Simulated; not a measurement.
**Rb: geometry relaxation (part 2 of 2)**

The same run, continued: Rb (I4/mmm, 2 atoms in the cell); DFT PBEsol, scalar-relativistic, plane waves, PAW, no spin polarisation; cutoff 420 eV, 10×10×10 k-mesh, Gaussian smearing of 0.1 eV. The structure derives from an entry of the Crystallography Open Database. It belongs to a series of runs on one base structure; here: biaxial strain in the a-b plane, c and atoms relaxed: +6.0 %.

Geometry of the input (Å; fractional positions):
```
5.9062  0.0000  0.0000
0.0000  5.9062  0.0000
0.0000  0.0000  5.3713
Rb 0.0000  0.0000  0.0000
Rb 0.5000  0.5000  0.5000
```

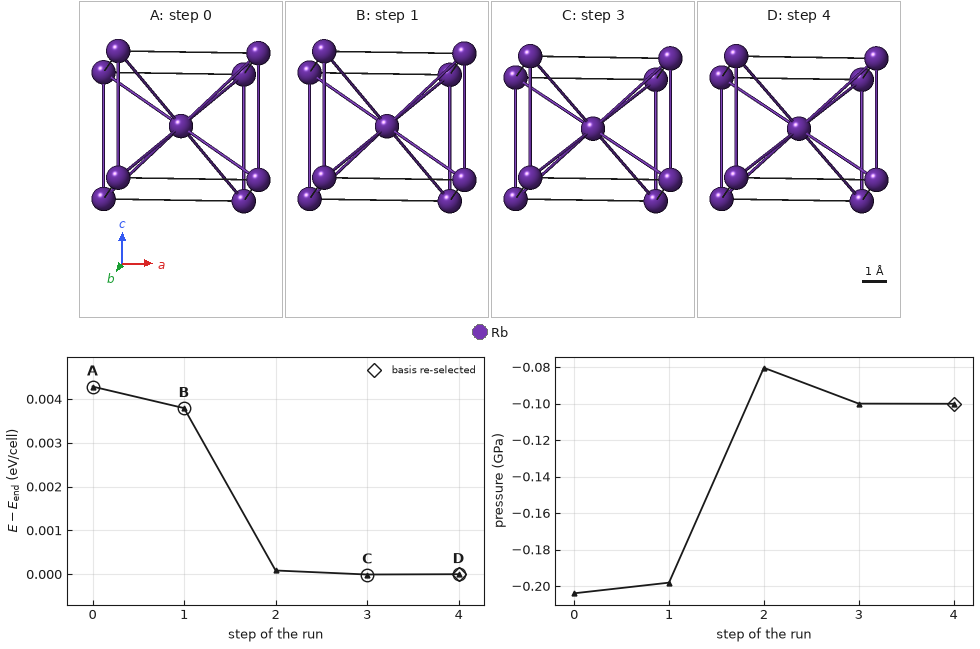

*Frames of the relaxation (ball-and-stick view of the cell of the calculation, seen at an oblique angle) above the curves, on which the letters mark them (the first geometry is step 0 here and step 1 in the log).*

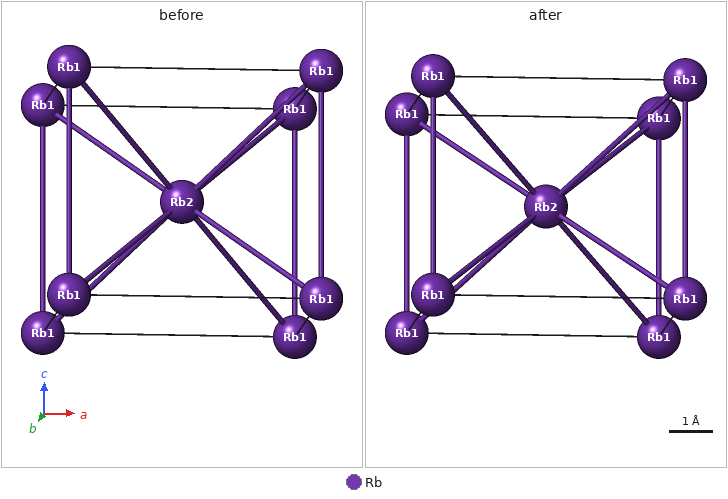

*Before (left) and after (right) the relaxation, at one scale (ball-and-stick view of the cell of the calculation, seen at an oblique angle).*

After 3 geometry steps the energy has fallen by 4.3 meV per cell of the calculation. All forces vanish by symmetry, so only the cell relaxes. The pressure goes from −0.20 to −0.10 GPa. No atom moves by more than 0.005 Å relative to the cell. Cell: a = b stay at 5.906 Å, c 5.371 → 5.151 Å (−4.1 %). Volume −4.1 %. Among the contacts that change: Rb1–Rb1 5.371 → 5.151 Å, Rb1–Rb2 4.965 → 4.906 Å. The space group stays I4/mmm (No. 139). A last SCF at the same geometry on a re-selected plane-wave basis shifts the energy by +0.0 meV per cell of the calculation. (Atoms are counted from 1 in the order of the input.)

```
basis re-selected at this cell: Δ(F+E_penalty+E_count) = +6.850e-6 eV, ΔP = -0.000 GPa vs the last step (what re-selecting the basis moved, of the pressure what is left beyond the Pulay correction that the steps carried, after the strain that the cell walked since its last selection, with what the two solves' SCF thresholds leave and, on support functions, any second-order correction that the steps lacked; it is no measure of the basis error at this ecutwfc). This SCF's stress stands 3.93e-3 GPa from its target on what of the cell is left free (relax.cell.stress_tol is 1.50e-2 GPa) and its largest allowed force component is 1.89e-30 eV/Å (relax.f_tol is 8.00e-3 eV/Å): within both
SCF converged after 6 iterations
Free energy (F): -6433.981873 eV
Harris-Foulkes:  -6433.981873 eV  (|F-HF|=0.00e0)
Internal energy: -6433.973220 eV  (E = F + TS)
E sigma→0 (E₀):  -6433.977547 eV
Entropy (-TS):   -0.008653 eV (-4.327 meV/atom)
Fermi energy:    1.921201 eV
--- Per-component energies (eV) ---
  E_band       = -237.379776
  E_kinetic    = 381.605587
  E_local      = -1416.133081  (includes V_loc(G=0)·N_el)
  E_nonlocal   = 350.273571
  E_hartree    = 395.791900
  E_xc         = -255.439321
  E_vxc        = -268.449198  (∫ρ·V_xc dr)
  E_paw        = -5138.550666  (= ΣΔE_a)
  E_vpaw       = -76.260435  (= ΣTr[D̂ρ^β])
  E_aug_tail   = -0.000002  (compensation charges beyond the density's cutoff)
  E_ewald      = -751.768549
  E_core_change = 0.247341  (= ΣΔE_core)
  E_smearing   = -0.008653  (= −TS)
  E_closure    = -0.000000  (closes the sum)
  Σ components = -6433.981873   (vs F -6433.981873, Δ=0.00e0)
--- Forces (eV/Å), atoms counted from 1 ---
  atom   1  Rb     0.00000000     0.00000000     0.00000000
  atom   2  Rb     0.00000000     0.00000000    -0.00000000
  max |Σ_I F_I| component: 1.04e-29 eV/Å
--- Stress (GPa, compression-positive) ---
       -0.148202       0.000000       0.000000
        0.000000      -0.148202       0.000000
        0.000000       0.000000      -0.003932
  P = ⅓ Tr σ = -0.1001 GPa (-1.001 kbar)
--- Band table (eV; the first three rows and the last of 126) ---
  k-point 0: bands = ["-26.9217", "-26.9141", "-11.0435", "-11.0435", "-11.0162", "-10.9654", "-10.9654", "-10.9633", "-0.0632", "3.0170", "3.3192", "4.7671", "4.7671"]
  k-point 1: bands = ["-26.9214", "-26.9142", "-11.0412", "-11.0412", "-11.0189", "-10.9687", "-10.9669", "-10.9669", "0.0091", "3.0700", "3.3106", "4.7412", "4.7412"]
  k-point 2: bands = ["-26.9206", "-26.9145", "-11.0347", "-11.0347", "-11.0256", "-10.9832", "-10.9716", "-10.9716", "0.2222", "3.1732", "3.2288", "4.6828", "4.6828"]
  k-point 125: bands = ["-26.9167", "-26.9167", "-11.0297", "-11.0297", "-11.0092", "-11.0092", "-11.0092", "-11.0092", "3.2045", "3.2045", "3.2045", "3.2045", "3.3490"]
--- Relaxed structure (4 steps of the walk, 4 accepted, 1 SCFs on fresh bases) ---
  F+E_penalty+E_count = -6433.98187348 eV   max|allowed force component| = 1.886e-30 eV/Å   (the final SCF, on the basis selected at the relaxed cell)
  cell:  # Å, volume = 179.6684 Å³
    - [5.9061590106, -2.486834434145801e-129, 0.0]
    - [-2.486834434145801e-129, 5.9061590106, 0.0]
    - [0.0, 0.0, 5.150643456416552]
  atoms:
    - { symbol: Rb, position: [0.0, 0.0, 0.0] }
    - { symbol: Rb, position: [0.5, 0.5, 0.49999999999999994] }
```

### Trajectory as extended XYZ (Å, eV, eV/Å), 5 frames, from step=1 to step=5
```
2
Lattice="5.9062 0.0000 0.0000 0.0000 5.9062 0.0000 0.0000 0.0000 5.3713" Properties=species:S:1:pos:R:3:forces:R:3 step=1 energy=-6433.97759 pressure_GPa=-0.20
Rb    0.0000    0.0000    0.0000    0.0000   0.0000   0.0000
Rb    2.9531    2.9531    2.6856    0.0000   0.0000   0.0000
2
Lattice="5.9062 0.0000 0.0000 0.0000 5.9062 0.0000 0.0000 0.0000 5.3574" Properties=species:S:1:pos:R:3:forces:R:3 step=2 energy=-6433.97808 pressure_GPa=-0.20
Rb    0.0000    0.0000    0.0000    0.0000   0.0000   0.0000
Rb    2.9531    2.9531    2.6787    0.0000   0.0000   0.0000
2
Lattice="5.9062 0.0000 0.0000 0.0000 5.9062 0.0000 0.0000 0.0000 5.1142" Properties=species:S:1:pos:R:3:forces:R:3 step=3 energy=-6433.98179 pressure_GPa=-0.08
Rb    0.0000    0.0000    0.0000    0.0000   0.0000   0.0000
Rb    2.9531    2.9531    2.5571    0.0000   0.0000   0.0000
2
Lattice="5.9062 0.0000 0.0000 0.0000 5.9062 0.0000 0.0000 0.0000 5.1506" Properties=species:S:1:pos:R:3:forces:R:3 step=4 energy=-6433.98188 pressure_GPa=-0.10
Rb    0.0000    0.0000    0.0000    0.0000   0.0000   0.0000
Rb    2.9531    2.9531    2.5753    0.0000   0.0000   0.0000
2
Lattice="5.9062 0.0000 0.0000 0.0000 5.9062 0.0000 0.0000 0.0000 5.1506" Properties=species:S:1:pos:R:3:forces:R:3 step=5 energy=-6433.98187 pressure_GPa=-0.10
Rb    0.0000    0.0000    0.0000    0.0000   0.0000   0.0000
Rb    2.9531    2.9531    2.5753    0.0000   0.0000   0.0000
```

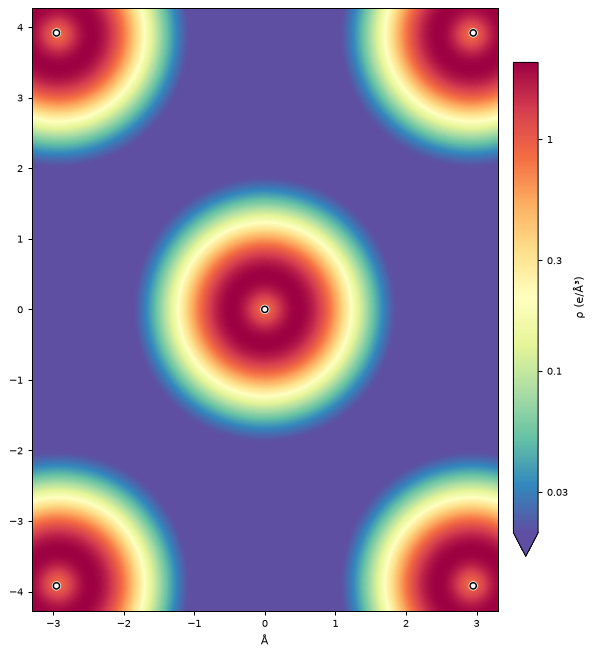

*Valence pseudo-density on the (011) plane of the conventional cell. Circles mark the nuclei in the plane (Rb).*

The section cuts through Rb sites. Rb–Rb (4.91 Å): the density is about 0.01 e/Å³ at the midpoint. Away from the nuclei the density in this plane falls to 0.01 e/Å³ at its lowest. The plotted fields are those of the smooth pseudo-waves, so they aren't physical inside the PAW spheres.

### Results in brief

| quantity | value |
| --- | --- |
| outcome | converged |
| space group (tolerance 0.01 Å) | I4/mmm (139) |
| electrons treated | 18 |
| free energy | −6433.9819 eV |
| Fermi energy | 1.921 eV |
| gap on the k-point mesh | none (metallic) |
| pressure | −0.10 GPa |
| final volume | 179.67 Å³ |
| largest force (length of the vector) at the end | under 0.001 eV/Å |
| final cell | a = 5.906 Å, b = 5.906 Å, c = 5.151 Å, α = 90.00°, β = 90.00°, γ = 90.00° |
| wall time | 2.4 min |
| peak memory | 0.57 GiB |

Hardware: one thread of Arm Neoverse N1. The host was shared with other jobs. The program was a development build.
